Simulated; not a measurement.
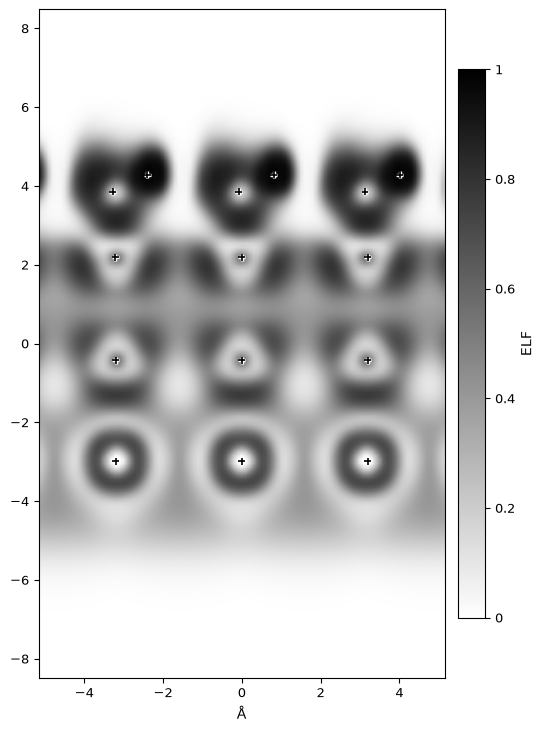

The ELF on a plane through atoms (crosses mark nuclei in the plane).

The calculation used an electronic-structure code, DFT PBEsol, scalar-relativistic, plane waves, PAW.

Candidates:
A. Ti2Ga, a = 4.52 Å, b = 4.52 Å, c = 5.45 Å, α = 90.00°, β = 90.00°, γ = 120.00°. Space group P6₃/mmc; changed on purpose from its base cell (volume × 1.03, shape and atoms relaxed); computed pressure about −4 GPa in this cell; computed without spin polarisation.
B. Ti3Al5, a = 3.89 Å, b = 4.00 Å, c = 7.81 Å, α = 90.00°, β = 90.00°, γ = 90.00°. Space group Pmmm; a structure from a database of computed crystals, not necessarily the ambient phase; changed on purpose from its base cell (strain -0.0300 x Voigt [0, 0, 1, 0, 0, 0], atoms carried along); computed pressure about 4 GPa in this cell; computed without spin polarisation.
C. Si4HW2O (slab), a = 3.20 Å, b = 3.20 Å, c = 26.37 Å, α = 90.00°, β = 90.00°, γ = 90.00°. Relaxed with some atoms held in place (force components of up to 0.3 eV/Å remain on those); computed without spin polarisation.

### Which system is this?

Candidate C: Si4HW2O on the (100) plane of the calculation cell, a cut from vacuum to vacuum, which holds W, Si, O and H. O–H (0.98 Å): the ELF climbs to about 1 towards the hydrogen, as it does in any bond to H: an ordinary covalent bond to hydrogen. Si–O (1.67 Å): the ELF peaks at about 0.85 between the atoms.

Wall-clock times: PBEsol single point (8 atoms), 23 s on 2 threads of Arm Neoverse V2; PBEsol fixed-volume relaxation (6 atoms), 2 min on one thread of Arm Neoverse V1; PBEsol relaxation (8 atoms), 3.1 min on 2 threads of Arm Neoverse V2. Each time covers all that its run computed. The hosts were shared with other jobs. The program was a development build.
